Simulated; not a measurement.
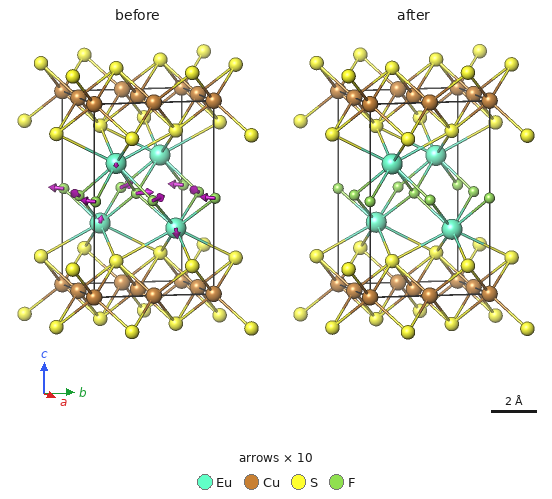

The structure of a defect cell of composition EuCuSF (cell charge +1) before (left) and after (right) a relaxation, at one scale. The purple arrows give the displacements, 10 times their true length.

A ball-and-stick model of the cell of the calculation, seen slightly off an axis.

The atoms of the start lie slightly off their symmetric places, so part of the fall in energy undoes that.

Theory: DFT PBE+U, scalar-relativistic, plane waves, PAW. Set-up: plane-wave cutoff 420 eV; k-point mesh 3 × 3 × 2; occupations gaussian; smearing width 0.02 eV; U Eu 3.0, Cu 7.0 eV; collinear spin; atoms relaxed in a fixed cell; force threshold 0.03 eV/Å; at most 40 steps.

### Describe what moved and what it gained.

The run was cut off at its time limit before it had confirmed the relaxation, so the last structure need not be the relaxed one. An F atom moves most: 0.094 Å roughly along [1 1 0]. By element the largest moves are F 0.094 Å, Eu 0.054 Å, S 0.018 Å, Cu 0.007 Å. The lattice vectors keep their values. Some distances before and after: Eu–F 2.391 → 2.447 Å, Eu–F 2.407 → 2.454 Å, Eu–S 3.147 → 3.110 Å, Eu–F 2.544 → 2.509 Å. Among the angles between lasting bonds that change: Eu–F–Eu 114.0° → 110.8°, Eu–F–Eu 109.5° → 112.4°, Eu–F–Eu 113.0° → 110.8°. After 1 accepted move (2 points after the start) the energy has fallen by 95.3 meV per cell of the calculation. The largest force component goes from 0.58 to 0.28 eV/Å. The line search rejected the trial step at point 1 of the run, counted from 0. Cost: 13 min on 8 threads of AMD EPYC 7R43 64-Core Processor (Zen 3), with other jobs on the host, peak memory 3.2 GiB.

Limits of the set-up: the periodic images lie only 5.6 Å apart, so the values are limited by the cell's size; the cell is charged, on a uniform background, and energies carry no finite-size correction.
